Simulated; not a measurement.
# CdGa2Se4: properties at the relaxed cell, part 4 of 4

This session takes CdGa2Se4 and sets out to compute bands, density of states and charges and repeat the electronic structure at other levels of theory.

DFT PBE, scalar-relativistic, plane waves, PAW. Steps at another level of theory say so in their titles or inputs.

### 6 Level of theory: PBEsol

Input file input.yaml:

```yaml
crystal:
  lattice:
    - [-2.9338198962, 2.9338198962, 5.4896787701]
    - [2.9338198962, -2.9338198962, 5.4896787701]
    - [2.9338198962, 2.9338198962, -5.4896787701]
  atoms:
    - { symbol: Cd, position: [0.0, 0.0, 0.0] }
    - { symbol: Ga, position: [0.75, 0.25, 0.5] }
    - { symbol: Ga, position: [0.5, 0.5, 0.0] }
    - { symbol: Se, position: [0.3994593649, 0.4103513832, 0.5341284912] }
    - { symbol: Se, position: [0.5896486168, 0.1237771081, -0.0108920183] }
    - { symbol: Se, position: [0.8762228919, 0.8653308736, 0.4658715088] }
    - { symbol: Se, position: [0.1346691264, 0.6005406351, 1.0108920183] }
basis:
  ecutwfc: 420
kpoints:
  mp_grid: { grid: [8, 8, 8] }
  band_path:
    path:
      - [[0.0, 0.0, 0.0], [0.0, 0.0, 0.5], [0.25, 0.25, 0.25], [0.0, 0.5, 0.0], [0.0, 0.0, 0.0], [0.5, 0.5, -0.5], [0.32140244, 0.67859756, -0.32140244]]
      - [[-0.32140244, 0.32140244, 0.32140244], [0.0, 0.0, 0.0]]
      - [[0.0, 0.0, 0.5], [-0.14280488, 0.14280488, 0.5]]
      - [[0.5, 0.5, -0.14280488], [0.5, 0.5, -0.5]]
    npoints: 14
hamiltonian:
  xc: pbesol
scf:
  occupations: { method: gaussian, width: 0.02 }
  n_extra_bands: 17
output:
  forces: true
  stress: true
  eigenvalues: true
  populations: true
  dos: { projected: true, de: 0.02, nscf_kmesh: { grid: [12, 12, 12] } }
  bader: true
  write_density: true
  write_potential: true
  elf: true
  volumetric_format: npy
```

Run with:

```sh
$ dft run input.yaml --threads 2 --pin off --max-ram 5120MiB --backend cpu --events-out ev --progress --plain --runs-dir out
```

The program printed:

```text
Warning: RAYON_NUM_THREADS=2 ignored (pool sized by the plan → 2); use --threads N
scf.n_extra_bands = 17 over 55 filled bands (N_el = 110.0): the run solves 72 bands
Engine: dft, aarch64-unknown-linux-gnu
Pseudopotentials: kind: paw
Pseudopotential: Cd, paw, valence charge 20, recommended cutoff 420 eV (normal), Cd.paw
Pseudopotential: Ga, paw, valence charge 13, recommended cutoff 420 eV (normal), Ga.paw
Pseudopotential: Se, paw, valence charge 16, recommended cutoff 420 eV (normal), Se.paw
Functional definition: PBEsol
  exchange = pbesol_x
  correlation = pbesol_c
Crystal: 7 atoms, lattice volume = 189.005 Å³
Basis set: ecut = 420 eV, 3699 PW (Γ), exchange–correlation on 96×96×96 points (8 copies of the dense FFT grid, shifted against one another)
Bands: 72, of which v1, the nominal top of the filled ones, is band 55 counted from 1 (54 counted from 0)
Symmetry: 4 space group operations
Space group: I-4 (ITA 82), of the structure as read, at distance tolerance 5.7e-5 Å
k-points: 78 of 512 (time reversal used)
Non-local potential: Cd, projectors of the file, l = 0: 3, l = 1: 2, l = 2: 2, l = 3: 1
Non-local potential: Ga, projectors of the file, l = 0: 2, l = 1: 2, l = 2: 3, l = 3: 1
Non-local potential: Se, projectors of the file, l = 0: 2, l = 1: 2, l = 2: 3, l = 3: 1
PAW form: soft (Blöchl's): semilocal exchange-correlation on the pseudo side does not see the compensation charge
PAW frozen core: Cd, regenerated for the run's functional, and the local potential with it (the file was generated under x = pbe(κ = 0.804, μ = 0.2195149727645171), c = pbe(β = 0.06672455060314922))
PAW frozen core: Ga, regenerated for the run's functional, and the local potential with it (the file was generated under x = pbe(κ = 0.804, μ = 0.2195149727645171), c = pbe(β = 0.06672455060314922))
PAW frozen core: Se, regenerated for the run's functional, and the local potential with it (the file was generated under x = pbe(κ = 0.804, μ = 0.2195149727645171), c = pbe(β = 0.06672455060314922))
PAW one-centre angular grid: Cd, 590 points (default); XC on 64 Gauss nodes
PAW one-centre angular grid: Ga, 590 points (default); XC on 64 Gauss nodes
PAW one-centre angular grid: Se, 590 points (default); XC on 64 Gauss nodes
Initial density: superposition of atomic densities (neutral atoms: chi_scale 0, normalization atom), corrected by the library's trained network
Initial wavefunctions: pseudopotential atomic-orbital guess
Functional: x = pbesol(κ = 0.804, μ = 0.12345679012345678), c = pbesol(β = 0.046)
SCF iter   1: F=—  HF=-37371.342905 eV  |F-HF|=—  |Δ(HF+E_count)|=         —  Δρ=3.17e-3  dr2=2.21e-2  ethr=1.77e-3  ⟨swp⟩=6.0  Hψ=20486  notcnv=0  defer=80
preconditioner: auto → Resta (q_TF=auto, 2.493 Å⁻¹)  ε∞=3.1  [insulator: Δε(μ)=1.222 eV  Ē_g=14.655 eV  σ=0.020 eV  W_gap=1.00  n_scr=60 (ndim 8)  ℏωp=21.3 eV  f_vac=0.144  D(μ)=0.00/eV (n_scr^D=0)  ε∞_Penn≈3.1]
SCF iter   2: F=—  HF=-37371.338136 eV  |F-HF|=—  |Δ(HF+E_count)|=   4.77e-3  Δρ=1.19e-3  dr2=3.33e-3  ethr=2.01e-5  ⟨swp⟩=3.0  Hψ=11249  notcnv=0  defer=841
SCF iter   3: F=—  HF=-37371.337990 eV  |F-HF|=—  |Δ(HF+E_count)|=   1.46e-4  Δρ=4.82e-4  dr2=5.23e-4  ethr=3.03e-6  ⟨swp⟩=2.0  Hψ=5634  notcnv=0  defer=841
SCF iter   4: F=—  HF=-37371.338133 eV  |F-HF|=—  |Δ(HF+E_count)|=   1.43e-4  Δρ=1.51e-4  dr2=4.62e-5  ethr=4.76e-7  ⟨swp⟩=2.0  Hψ=7193  notcnv=0  defer=841
SCF iter   5: F=—  HF=-37371.338156 eV  |F-HF|=—  |Δ(HF+E_count)|=   2.32e-5  Δρ=6.24e-5  dr2=8.61e-6  ethr=4.20e-8  ⟨swp⟩=2.0  Hψ=7193  notcnv=0  defer=841
SCF iter   6: F=—  HF=-37371.338160 eV  |F-HF|=—  |Δ(HF+E_count)|=   3.22e-6  Δρ=2.42e-5  dr2=8.94e-7  ethr=7.83e-9  ⟨swp⟩=2.0  Hψ=7193  notcnv=0  defer=841
SCF iter   7: F=-37371.338161 eV  HF=-37371.338161 eV  |F-HF|=4.83e-8  |Δ(HF+E_count)|=   1.79e-6  Δρ=3.95e-6  dr2=3.59e-8  ethr=9.09e-11  ⟨swp⟩=11.6  Hψ=41826  notcnv=0
SCF 1 converged in 7 iterations: F = -37371.338161 eV  dr2 = 3.59e-8
NSCF: frozen V_eff on 130 k-points
NSCF: frozen V_eff on 242 k-points
SCF converged after 7 iterations
Free energy (F): -37371.338161 eV
Harris-Foulkes:  -37371.338161 eV  (|F-HF|=4.83e-8)
Internal energy: -37371.338161 eV  (E = F + TS)
E sigma→0 (E₀):  -37371.338161 eV
Fermi energy:    6.583682 eV
--- Per-component energies (eV) ---
  E_band       = -2300.534956
  E_kinetic    = 1205.563950
  E_local      = -18654.270074  (includes V_loc(G=0)·N_el)
  E_nonlocal   = -1479.206703
  E_hartree    = 8924.832992
  E_xc         = -722.048478
  E_vxc        = -724.712700  (∫ρ·V_xc dr)
  E_paw        = -15387.994029  (= ΣΔE_a)
  E_vpaw       = -497.573821  (= ΣTr[D̂ρ^β])
  E_aug_tail   = -0.002626  (compensation charges beyond the density's cutoff)
  E_ewald      = -11264.314909
  E_core_change = 6.101717  (= ΣΔE_core)
  E_smearing   = -0.000000  (= −TS)
  E_closure    = -0.000000  (closes the sum)
  Σ components = -37371.338161   (vs F -37371.338161, Δ=0.00e0)
--- Forces (eV/Å), atoms counted from 1 ---
  atom   1  Cd     0.00000000    -0.00000000     0.00000000
  atom   2  Ga    -0.00000000    -0.00000000     0.00000000
  atom   3  Ga     0.00000000     0.00000000     0.00000000
  atom   4  Se    -0.08510743     0.07057608    -0.06527146
  atom   5  Se     0.07057608     0.08510743     0.06527146
  atom   6  Se     0.08510743    -0.07057608    -0.06527146
  atom   7  Se    -0.07057608    -0.08510743     0.06527146
  max |Σ_I F_I| component: 4.16e-17 eV/Å
--- Stress (GPa, compression-positive) ---
       -2.613291      -0.000000      -0.000000
        0.000000      -2.613291      -0.000000
       -0.000000      -0.000000      -2.539408
  P = ⅓ Tr σ = -2.5887 GPa (-25.887 kbar)
--- Band table (eV; the first three rows and the last of 78) ---
  k-point 0: bands = ["-95.4208", "-56.5336", "-56.5101", "-56.5101", "-40.7530", "-40.7529", "-40.7529", "-40.7528", "-40.7512", "-40.7511", "-40.7509", "-40.7509", "-40.6923", "-40.6922", "-40.6922", "-40.6922", "-40.6613", "-40.6612", "-40.6612", "-40.6612", "-40.6496", "-40.6495", "-40.6495", "-40.6495", "-8.4081", "-8.3951", "-8.3951", "-8.2768", "-8.2642", "-8.2642", "-8.2301", "-8.2292", "-8.2141", "-8.2106", "-6.9975", "-5.6448", "-5.6448", "-5.5550", "-1.5115", "-1.4776", "-1.4591", "-1.4591", "-1.4417", "-0.3086", "1.2988", "2.8409", "2.9917", "2.9917", "3.0586", "3.8306", "4.4201", "4.4201", "5.8734", "5.9632", "5.9632", "7.2040", "8.9473", "9.0607", "10.6110", "11.0971", "11.0971", "11.6149", "11.7953", "11.7953", "13.4033", "13.9001", "13.9001", "13.9286", "14.1850", "16.3764", "16.5241", "16.8943"]
  k-point 1: bands = ["-95.4208", "-56.5336", "-56.5101", "-56.5101", "-40.7530", "-40.7529", "-40.7529", "-40.7528", "-40.7512", "-40.7511", "-40.7509", "-40.7509", "-40.6923", "-40.6922", "-40.6922", "-40.6922", "-40.6613", "-40.6612", "-40.6612", "-40.6612", "-40.6496", "-40.6495", "-40.6495", "-40.6495", "-8.4130", "-8.3930", "-8.3906", "-8.2783", "-8.2719", "-8.2641", "-8.2286", "-8.2279", "-8.2140", "-8.2110", "-6.9278", "-5.6992", "-5.6798", "-5.5579", "-1.5055", "-1.4899", "-1.4723", "-1.4603", "-1.4360", "-0.2586", "1.2393", "2.7275", "2.8347", "3.1839", "3.3614", "3.7570", "4.4559", "4.5919", "5.2756", "5.7467", "5.9287", "7.8840", "9.0177", "9.5249", "10.2026", "11.0023", "11.3351", "11.5843", "11.8186", "11.8797", "13.1835", "13.6534", "13.8470", "14.5981", "14.8258", "15.4941", "16.0784", "16.2421"]
  k-point 2: bands = ["-95.4208", "-56.5336", "-56.5101", "-56.5101", "-40.7530", "-40.7529", "-40.7529", "-40.7528", "-40.7511", "-40.7511", "-40.7509", "-40.7509", "-40.6923", "-40.6922", "-40.6922", "-40.6922", "-40.6613", "-40.6612", "-40.6612", "-40.6612", "-40.6496", "-40.6495", "-40.6495", "-40.6495", "-8.4214", "-8.3885", "-8.3805", "-8.2924", "-8.2793", "-8.2638", "-8.2273", "-8.2242", "-8.2136", "-8.2123", "-6.7372", "-5.8301", "-5.7533", "-5.5921", "-1.5400", "-1.4801", "-1.4692", "-1.4644", "-1.4294", "-0.1451", "0.9900", "2.5109", "2.8558", "3.3757", "3.7319", "3.8830", "4.4838", "4.7598", "5.0452", "5.4046", "5.8247", "8.6061", "9.0404", "9.5681", "10.4222", "10.9626", "11.2685", "11.6176", "11.9837", "12.2107", "12.7224", "13.6530", "14.0917", "14.2836", "14.8001", "15.2914", "15.6888", "15.7783"]
  k-point 77: bands = ["-95.4208", "-56.5336", "-56.5101", "-56.5101", "-40.7530", "-40.7529", "-40.7529", "-40.7528", "-40.7511", "-40.7511", "-40.7509", "-40.7509", "-40.6923", "-40.6922", "-40.6922", "-40.6922", "-40.6613", "-40.6612", "-40.6612", "-40.6612", "-40.6496", "-40.6495", "-40.6495", "-40.6495", "-8.3981", "-8.3981", "-8.3780", "-8.3332", "-8.2578", "-8.2578", "-8.2335", "-8.2219", "-8.2129", "-8.2128", "-6.4417", "-6.2514", "-5.6628", "-5.6628", "-1.6047", "-1.4946", "-1.4946", "-1.4734", "-1.4532", "0.4137", "0.6624", "2.7229", "3.5248", "3.5248", "3.7582", "4.5097", "4.6029", "4.7610", "4.7610", "5.2607", "5.2607", "8.5191", "8.6302", "9.0358", "9.0358", "9.5207", "9.8068", "10.7464", "12.3308", "13.2352", "13.2352", "13.8137", "14.1843", "14.1843", "15.0129", "15.9915", "16.3276", "17.1349"]
--- Löwdin populations: 7 sites ---
  site symbol       q [e]
     0     Cd     18.7912
     1     Ga     12.8476
     2     Ga     12.8310
     3     Se     16.2901
     4     Se     16.2901
     5     Se     16.2901
     6     Se     16.2901
  spilling = 0.003362 (of n_electrons = 110.000000)
--- Bader charges: 7 sites ---
  site symbol  charge [e]  shift [e]
     0     Cd      0.6837     0.0020
     1     Ga      0.9382     0.0009
     2     Ga      0.9391     0.0009
     3     Se     -0.6403     0.0001
     4     Se     -0.6403     0.0001
     5     Se     -0.6402     0.0001
     6     Se     -0.6403     0.0001
  estimated error of the sums over rays = 3.5e-4 e
```

Wall time 5.9 min (2 threads of Arm Neoverse V1, shared host); peak memory 2 GiB.

Site by site:

| atom | Löwdin electrons | Bader charge (e) | Bader volume (Å³) |
| --- | --- | --- | --- |
| Cd1 | 18.79 | +0.68 | 23.3 |
| Ga2 | 12.85 | +0.94 | 16.1 |
| Ga3 | 12.83 | +0.94 | 16.3 |
| Se4 | 16.29 | -0.64 | 33.3 |
| Se5 | 16.29 | -0.64 | 33.3 |
| Se6 | 16.29 | -0.64 | 33.3 |
| Se7 | 16.29 | -0.64 | 33.3 |

The Löwdin counts miss 0.37 of the 110 electrons, which the atomic orbitals do not span, so they are no charges.

bands.tsv at the labelled points (eV, zero at the valence-band top; the bands nearest the gap):

```
point  band 52  band 53  band 54  band 55  band 56  band 57  band 58  band 59
    Γ    -1.54    -0.09     0.00     0.00     1.24     2.98     3.10     4.65
    X    -0.81    -0.58    -0.39    -0.30     1.98     2.38     3.54     4.77
    P    -0.77    -0.77    -0.54    -0.49     2.59     2.70     2.84     4.75
    N    -1.28    -0.93    -0.84    -0.30     3.07     3.43     3.95     4.47
    Γ    -1.54    -0.09     0.00     0.00     1.24     2.98     3.10     4.65
    M    -1.20    -1.20    -0.70    -0.70     2.56     2.67     3.07     3.07
    S    -1.32    -1.20    -0.52    -0.32     2.84     3.29     3.51     3.90
   S0    -1.32    -1.20    -0.52    -0.32     2.84     3.29     3.51     3.90
    Γ    -1.54    -0.09     0.00     0.00     1.24     2.98     3.10     4.65
    X    -0.81    -0.58    -0.39    -0.30     1.98     2.38     3.54     4.77
    R    -0.88    -0.64    -0.60    -0.37     2.31     2.66     3.76     4.78
    G    -0.88    -0.64    -0.60    -0.37     2.31     2.66     3.76     4.78
    M    -1.20    -1.20    -0.70    -0.70     2.56     2.67     3.07     3.07
```

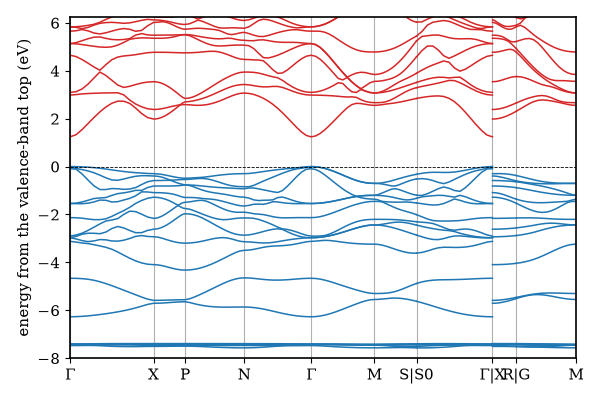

Bands along the path; filled bands blue, empty bands red. Deeper bands lie below the window drawn.

States per cell in windows of 1 eV, from dos.tsv and pdos.tsv (zero at the valence-band top):

```csv
from,to,total,Cd 4d,Ga 4s,Ga 4p,Se 4p
-7,-6,0.36,0.01,0.18,0.01,0.15
-6,-5,2.51,0.07,1.03,0.09,1.10
-5,-4,1.41,0.03,0.37,0.09,0.67
-4,-3,2.43,0.02,0.04,0.37,1.53
-3,-2,5.47,0.04,0.06,1.07,3.95
-2,-1,6.03,0.06,0.04,0.62,5.03
-1,0,5.78,0.07,0.03,0.21,5.23
0,1,0.00,0.00,0.00,0.00,0.00
1,2,0.06,0.00,0.01,0.00,0.02
2,3,2.67,0.00,0.82,0.26,1.12
3,4,3.92,0.00,0.50,0.89,1.21
4,5,3.31,0.00,0.08,1.52,0.67
5,6,4.59,0.00,0.09,1.78,0.82
6,7,5.57,0.00,0.06,1.60,0.75
```

A further 86 or so states lie below the table's range.

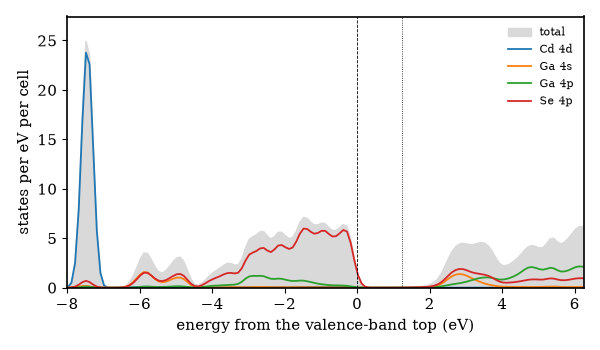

Total and projected density of states, smoothed over about 0.40 eV. The dotted line marks the lowest empty level found on the path.

Axes a, b and c in the maps are those of this run's conventional cell (a, b, c = 5.868, 5.868, 10.979 Å).

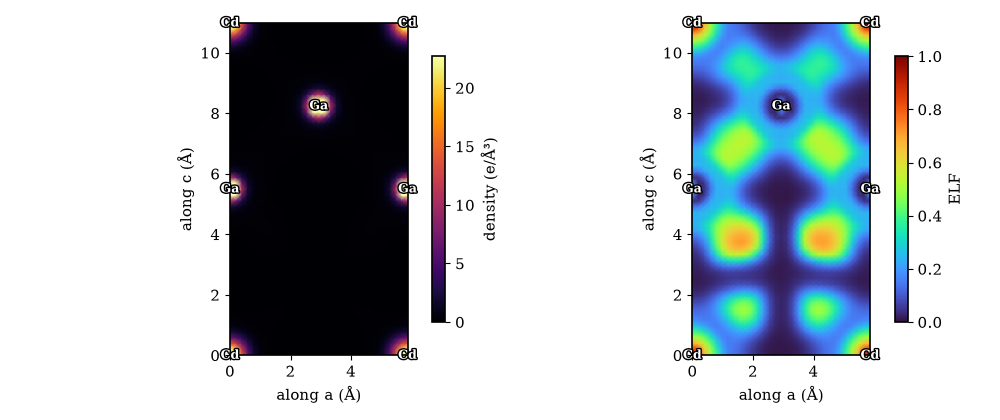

Density (left) and ELF (right) in a lattice plane of the grid's cell (edges 5.87 and 10.98 Å, at 0.000 of the third edge), which holds Cd and Ga. Only atoms in the plane are labelled; the density scale stops at 22.70 e/Å³. Both are smooth fields of the valence electrons: close to the nuclei they are not physical.

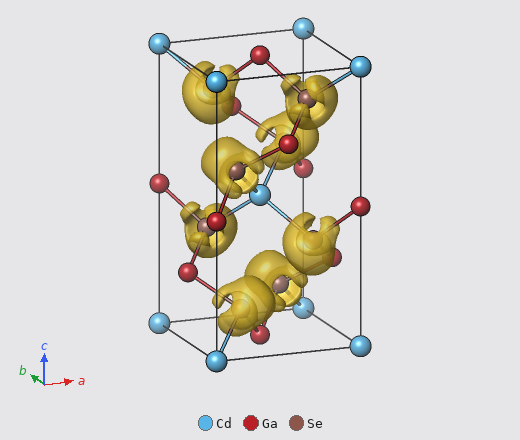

Surface of ELF = 0.76, drawn in one cell.

The highest ELF values outside the cores: 0.88 beside Se, off the lines to its neighbours, 0.9 Å from Se; 0.82 in the shell around Se, 0.9 Å from Se; 0.82 on the Se–Cd line, 0.9 Å from Se.

### 7 Comparison of the levels of theory

| level | gap (eV) | pressure (GPa) | CPU time | against the first |
| --- | --- | --- | --- | --- |
| PBE | 1.34 | 0.0 | 11 min | × 1 |
| r2SCAN | 1.80 | -2.0 | 18 min | × 1.7 |
| PBEsol | 1.24 | -2.6 | 12 min | × 1.1 |

All at the geometry relaxed with the first.

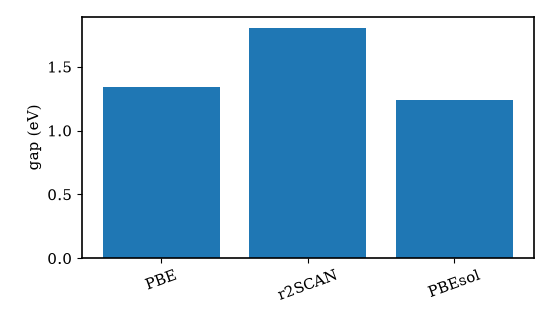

The gap at each level.

### 8 Outcome

What follows sums up all 4 parts.

```
                                              quantity                                         value
                                                   gap                   1.34 eV, direct on the path
                                         Bader charges                Cd +0.71, Ga +0.97, Se -0.66 e
                                          gap (r2SCAN)                   1.80 eV, direct on the path
                                Bader charges (r2SCAN)       Cd +0.81, Ga +1.06 to +1.07, Se -0.74 e
                            gap over the zone (r2SCAN)                               1.80 eV, direct
valence top, conduction bottom (fractional k) (r2SCAN)  (0.000, 0.000, 0.000), (0.000, 0.000, 0.000)
                                  hole masses (r2SCAN)  0.15 to 4.60 m0 along the directions sampled
                              electron masses (r2SCAN)  0.15 to 0.20 m0 along the directions sampled
                                          gap (PBEsol)                   1.24 eV, direct on the path
                                Bader charges (PBEsol)                Cd +0.68, Ga +0.94, Se -0.64 e
```

What this shows: The gap is 1.34 eV, with the valence top at Γ and the conduction bottom at Γ on the path. Of the projected weight, the top eV of the valence band is Se 4p (93 %), and the lowest eV of the conduction band Se 4p (38 %) and Ga 4s (25 %). By Bader's charges (1.0 e at most) the bonding is polar. The gap runs from 1.24 eV with PBEsol to 1.80 eV with r2SCAN. At this fixed cell PBEsol gives -2.6 GPa, so it would relax to a smaller volume.
